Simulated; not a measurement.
**Te: densities and their changes**

Space group Pmma. No gap opens at this level; semilocal functionals can close small gaps. The cell comes from a database of computed structures, not from a measurement.

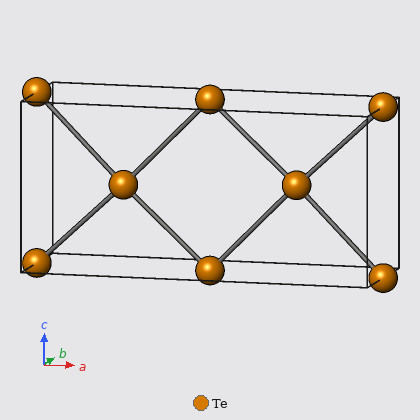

The conventional cell.

```yaml
crystal:
  lattice:
    - [9.21402, 0.00000, 0.00000]
    - [0.00000, 3.15220, 0.00000]
    - [0.00000, 0.00000, 4.45664]
  atoms:
    - { symbol: Te, position: [0.75000, 0.50000, 0.52062] }
    - { symbol: Te, position: [0.25000, 0.50000, 0.47938] }
    - { symbol: Te, position: [0.00000, 0.50000, 0.00000] }
    - { symbol: Te, position: [0.50000, 0.50000, 0.00000] }
```

These are results of DFT r2SCAN, scalar-relativistic, plane waves, PAW, not measurements.

Core electrons are frozen (PAW), so the maps are meaningful between the atoms, not at the nuclei.

Part 1: Bonding charge

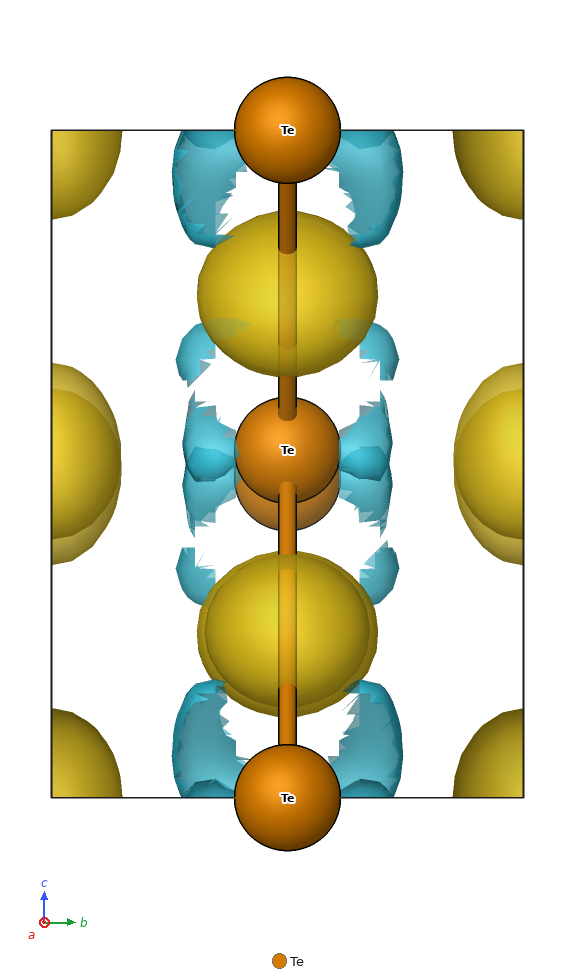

Deformation density (self-consistent density less superposed neutral spherical atoms): yellow surfaces at +0.02 and cyan ones at −0.02 e/Å³, in the conventional cell seen along the a axis (the regions close to the nuclei are left out). Cores are masked to 0.9 Å (Te).

Q: What does the deformation density say about the bonding?

A: Te–Te (3.14 Å): Δρ is +0.05 e/Å³ at the midpoint. Over the whole cell, outside the masked cores, the largest gain, 0.05 e/Å³, lies 1.6 Å from a tellurium nucleus, and the largest loss lies at the edge of the masked core of Te. The rearranged charge, half the integral of |Δρ|, is about 0.12 e an atom.

Part 2: States by energy

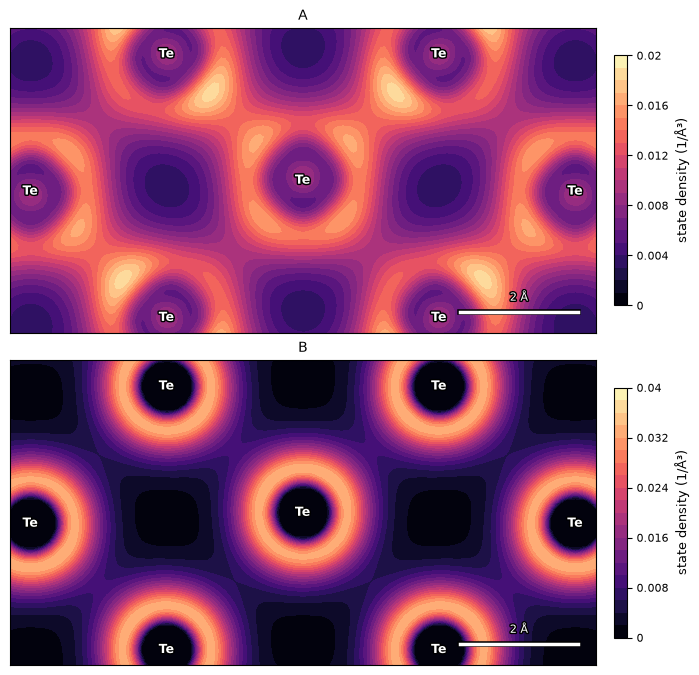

Te: densities of the states in two energy windows, on the (010) plane of the conventional cell.

Q: Match the panels to the energy ranges (zero at the Fermi level): −14.4 to −8.4 eV and −6.5 to −4.3 eV.

A: Panel A: −6.5 to −4.3 eV, the lower third of the occupied valence band, mainly Te 5p (over 95 %).
Panel B: −14.4 to −8.4 eV, a separate group of bands, mainly Te 5s (90 %) and Te 5p (10 %).
The characters are Löwdin shares on a minimal set of atomic orbitals.

Part 3: Moving an atom

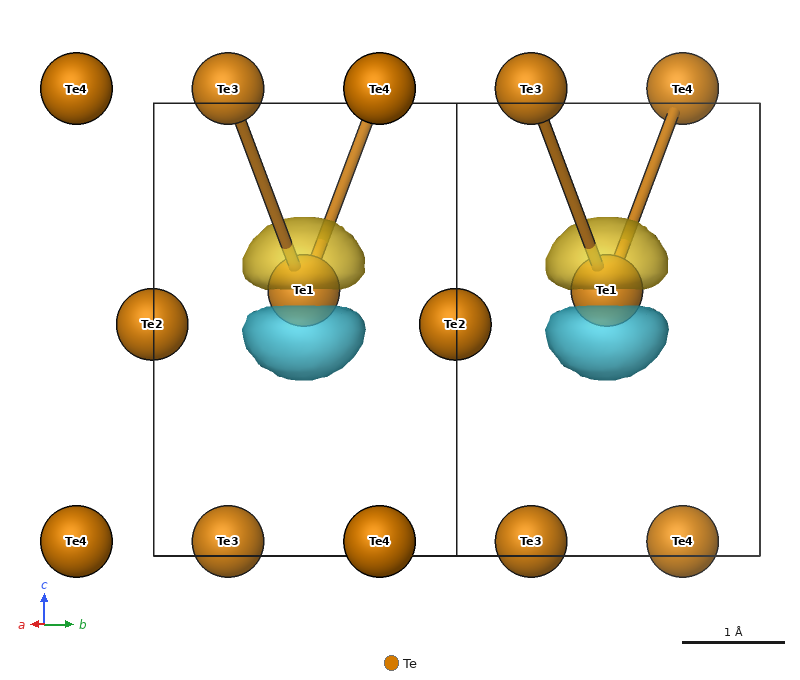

Te: one atom of the 4-atom cell (and its periodic copies) was moved a little. Density after less density before, yellow at +1 and cyan at −1 e/Å³, seen along [110]; cell a = 9.21 Å, b = 3.15 Å, c = 4.46 Å, α = 90.00°, β = 90.00°, γ = 90.00°. The lobes lie largely inside the PAW sphere, where the density is a smoothed one.

Q: Find the displaced atom and its direction.

A: Te1 moved towards the yellow lobe, upwards in the picture. In the run the shift was 0.15 Å along [0 0 1] in the axes of the cell drawn.

Q: How much does the computed force on the atom change?

A: The force on it changes by 0.27 eV/Å along the move, against it: a stiffness of about 1.8 eV/Å² for this sublattice shift.

Part 4: Another level of theory

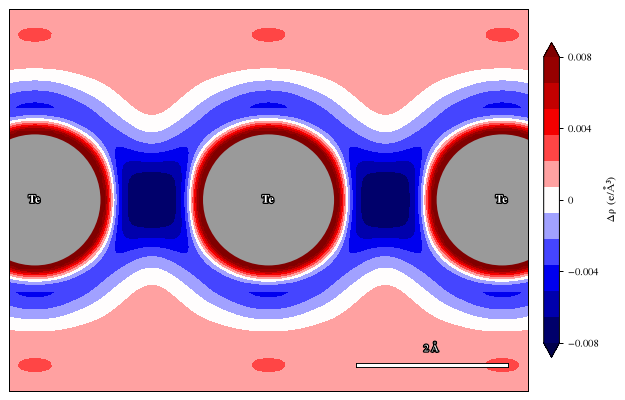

Te: difference of two self-consistent densities at the same geometry, ρ(LDA) − ρ(r2SCAN), on the (100) plane of the conventional cell. Grey discs cover the cores, where the PAW densities can't be compared. Cores are masked to 0.9 Å (Te).

Both runs: unnamed code, scalar-relativistic, plane waves and PAW, cutoffs of 420 and 500 eV, same k-points and PAW files (made with PBE).

Q: What differs between the two levels of theory?

A: Against r2SCAN, and outside the masked cores, the largest gain lies at the edge of the masked core of Te, and the largest loss, 0.009 e/Å³, lies 1.4 Å from a tellurium nucleus.
At this volume the pressure is 0 GPa with r2SCAN and −3 GPa with LDA.

Run times: 2.1 min (base cell), 95 s (state densities), 2.6 min (moved atom) and 55 s (LDA), on 1 thread of Arm Neoverse N1, with other jobs on the host.
